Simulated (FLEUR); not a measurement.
# Hf: 5 runs along one coordinate

System: Hf (P6/mmm, 3 atoms in the cell).
Method: Kohn-Sham DFT of a periodic cell, LDA, all-electron, no spin polarisation (FLEUR MaX-R8.1 (later development tree)).

The 5 runs differ only in the geometry, by an even scaling of the cell at fixed fractional positions. The structure derives from a Materials Project entry.

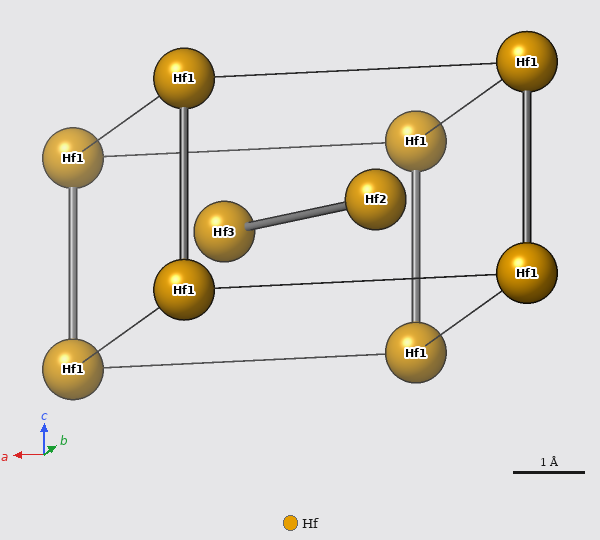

Figure 1. The structure of run 3 (ball-and-stick view of the cell of the calculation, seen at an oblique angle; atoms are numbered from 1 in the order of the input). An atom can appear more than once, as a periodic image.

**Input of run 3**
```
<?xml version="1.0" encoding="UTF-8" standalone="no"?>
<fleurInput fleurInputVersion="0.39">
   <comment>
      Hf                                                                                                  
   </comment>
   <calculationSetup>
      <cutoffs Kmax="4.1" Gmax="12.7" GmaxXC="12.7" numbands="0"/>
      <scfLoop itmax="60" minDistance="0.00001" maxIterBroyd="15" imix="Anderson" alpha="0.05" precondParam="0.0" spinf="2.0" sdNocoIR="T"/>
      <coreElectrons ctail="T" frcor="F" kcrel="0" coretail_lmax="0"/>
      <xcFunctional name="vwn" relativisticCorrections="F"/>
      <magnetism jspins="1"/>
      <soc l_soc="F" theta="0.0" phi="0.0" spav="F"/>
      <expertModes spex="0" secvar="F"/>
      <geometryOptimization l_f="F" forcealpha="1.0" forcemix="BFGS" epsdisp="0.00001" epsforce="0.00001"/>
      <ldaU l_linMix="F" mixParam="0.05" spinf="1.0"/>
   </calculationSetup>
   <cell>
      <bzIntegration valenceElectrons="78.0" mode="hist" fermiSmearingEnergy="0.00183747">
         <kPointListSelection listName="default-1"/>
         <!-- k-points included here -->
         <xi:include xmlns:xi="http://www.w3.org/2001/XInclude" href="kpts.xml"> </xi:include>
      </bzIntegration>
      <!-- symmetry operations included here -->
      <xi:include xmlns:xi="http://www.w3.org/2001/XInclude" href="sym.xml"> </xi:include>
      <bulkLattice scale="1.0000000000">
         <bravaisMatrix>
            <row-1>    9.3774437781712052     0.0000000000000000     0.0000000000000000</row-1>
            <row-2>   -4.6887218890856026     8.1211045343544512     0.0000000000000000</row-2>
            <row-3>    0.0000000000000000     0.0000000000000000     5.8321337094080379</row-3>
         </bravaisMatrix>
      </bulkLattice>
   </cell>
   <atomSpecies>
      <species name="Hafnium (Hf)" element="Hf" atomicNumber="72">
         <mtSphere radius="2.43" gridPoints="829" logIncrement="0.016"/>
         <atomicCutoffs lmax="10" lnonsphr="10"/>
         <electronConfig flipSpins="F">
            <coreConfig>(1s1/2) (2s1/2) (2p1/2) (2p3/2) (3s1/2) (3p1/2) (3p3/2) (4s1/2) (3d3/2) (3d5/2) (4p1/2) (4p3/2) (4d3/2) (4d5/2)</coreConfig>
            <valenceConfig>(5s1/2) (5p1/2) (5p3/2) (6s1/2) (4f5/2) (4f7/2) (5d3/2) (5d5/2)</valenceConfig>
            <stateOccupation state="(5d3/2)" spinUp="0.400000" spinDown="0.400000"/>
            <stateOccupation state="(5d5/2)" spinUp="0.600000" spinDown="0.600000"/>
         </electronConfig>
         <energyParameters s="6" p="6" d="5" f="4"/>
         <lo type="SCLO" l="0" n="5" eDeriv="0"/>
         <lo type="SCLO" l="1" n="5" eDeriv="0"/>
         <lo type="SCLO" l="2" n="5" eDeriv="2"/>
         <lo type="SCLO" l="3" n="4" eDeriv="2"/>
      </species>
   </atomSpecies>
   <atomGroups>
      <atomGroup species="Hafnium (Hf)">
         <relPos label="                   1">.0000000000 .0000000000 .0000000000</relPos>
         <force calculate="T" relaxXYZ="TTT"/>
      </atomGroup>
      <atomGroup species="Hafnium (Hf)">
         <relPos label="                   2">1.000/3.000 -1.000/3.000 1.000/2.000</relPos>
         <relPos label="                   3">-1.000/3.000 1.000/3.000 1.000/2.000</relPos>
         <force calculate="T" relaxXYZ="TTT"/>
      </atomGroup>
   </atomGroups>
   <output dos="F" band="F" slice="F">
      <checks vchk="F" cdinf="F"/>
      <bandDOS minEnergy="-.5*Htr" maxEnergy="0.5*Htr" sigma="0.015" storeEVData="T"/>
      <vacuumDOS vacdos="F" integ="F" star="F" nstars="0" locx1="0.0" locy1="0.0" locx2="0.0" locy2="0.0" nstm="0" tworkf="0.0"/>
      <unfoldingBand unfoldBand="F" supercellX="1" supercellY="1" supercellZ="1"/>
      <plotting iplot="0" polar="F">
         <plot TwoD="T" vec1="  1.0  0.0  0.0" vec2="  0.0  1.0  0.0" vec3="  0.0  0.0  1.0" zero="  0.0  0.0  0.0" file="plot"/>
      </plotting>
      <chargeDensitySlicing numkpt="0" minEigenval="0.0" maxEigenval="0.0" nnne="0" pallst="F"/>
      <specialOutput eonly="F"/>
      <moessbauerParams electricFieldGradient="T" isomerShift="T" coreHyperfine="T" valenceHyperfine="T"/>
      <magneticCircularDichroism mcd="F" energyLo="-10.0" energyUp="0.0"/>
   </output>
  <!-- We include the file relax.xml here to enable relaxations (see documentation) -->
  <xi:include xmlns:xi="http://www.w3.org/2001/XInclude" href="relax.xml"> <xi:fallback/> </xi:include>
</fleurInput>
```

Command:
```bash
inpgen -f crystal.txt -profile fastHighL; fleur_MPI
```

Run 4 has the same physical settings and fractional positions; its lattice vectors (Å) are:
```
   5.027631    0.000000    0.000000
  -2.513815    4.354056    0.000000
   0.000000    0.000000    3.126845
```

**Results, with one run withheld**

```tsv
run	volume per atom (Å³)	free energy per atom, from the lowest run given (meV)
1	20.622	0.00
2	21.061	3.39
3	21.939	29.30
4	22.816	?
5	23.255	106.80
```

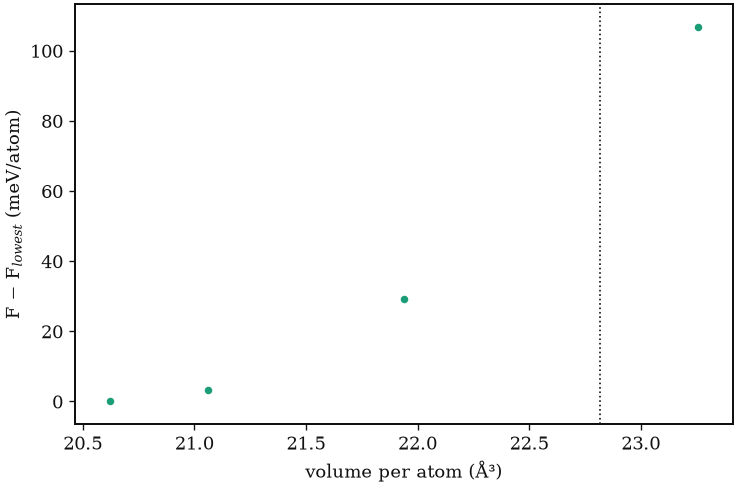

Figure 2. Free energy per atom of the runs given; the dotted line marks run 4.

Estimate the energy of run 4 from the others.

A quadratic polynomial in V^(−2/3) (the Birch–Murnaghan form), fitted to the 4 runs given, misses them by at most 0.01 meV per atom. With x = V^(−2/3) − 0.12861 Å⁻², it reads F = 19.279 − 8894.1 x + 1.0254e+06 x² (meV per atom). At run 4 it gives 76.48 meV per atom, and the run itself gives 76.33. The fit has its minimum at 20.629 Å³ per atom, where V d²F/dV² gives 125 GPa. Cell shape and fractional positions are held, so this is the stiffness under even scaling; the relaxed bulk modulus wasn't computed.

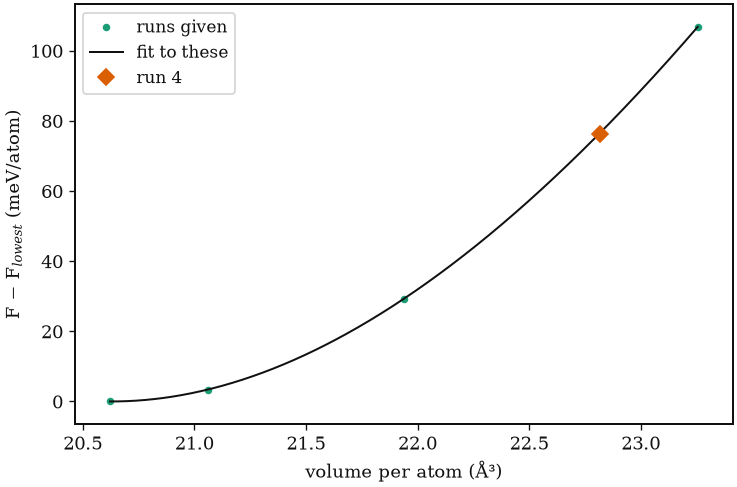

Figure 3. The fit and the withheld run.

**Output (run 4)**
```
Welcome to FLEUR        (www.flapw.de)
      MaX-Release 8.1          (www.max-centre.eu)

 ========== k-point set info ==========
 Selected k-point list: default-1
 k-point list type: mesh
 6 x 6 x 9
 Number of k points: 35

 ------------Calculation Setup---------------------------
 Number of MPI-tasks      :            1
 Number of PE/node        :            1
 Number of OMP-threads    :            1
 Most efficient MPI parallelization for:
           1           5           7          35
 Additional eigenvalue parallelization possible
 Number of basis functions:          632
 Approximate size of matrices (H+S) per k-point:         0.006 GB
 --------------------------------------------------------

 Iteration:     1   Distance:       9.09073531 me/bohr^3

 Iteration:     2   Distance:       8.21091695 me/bohr^3

 Iteration:     3   Distance:       4.67173332 me/bohr^3

 Iteration:     4   Distance:       2.29478636 me/bohr^3

 Iteration:     5   Distance:       2.21043497 me/bohr^3

 Iteration:     6   Distance:       0.97437249 me/bohr^3

 Iteration:     7   Distance:       0.44772620 me/bohr^3

 Iteration:     8   Distance:       0.13280165 me/bohr^3

 Iteration:     9   Distance:       0.05430203 me/bohr^3

 Iteration:    10   Distance:       0.05938526 me/bohr^3

 Iteration:    11   Distance:       0.00968699 me/bohr^3

 Iteration:    12   Distance:       0.00557025 me/bohr^3

 Iteration:    13   Distance:       0.00323601 me/bohr^3

 Iteration:    14   Distance:       0.00045225 me/bohr^3

 Iteration:    15   Distance:       0.00024137 me/bohr^3

 Iteration:    16   Distance:       0.00019613 me/bohr^3

 Iteration:    17   Distance:       0.00014006 me/bohr^3

 Iteration:    18   Distance:       0.00002967 me/bohr^3

 Iteration:    19   Distance:       0.00001194 me/bohr^3

 Iteration:    20   Distance:       0.00000377 me/bohr^3

 ********************************************************************
 Run finished successfully
 Stop message:
   all done
 ********************************************************************
```

Notes: Spin–orbit coupling is left out, which matters for Hf.

Time and hardware: 5 timed runs behind this (LDA equation of state; inputs of 3 atoms) needed 1.8 to 2.2 min of wall time each (median 1.9 min), on one thread of Arm Neoverse V1. The hosts were shared with other jobs, which can slow a run.
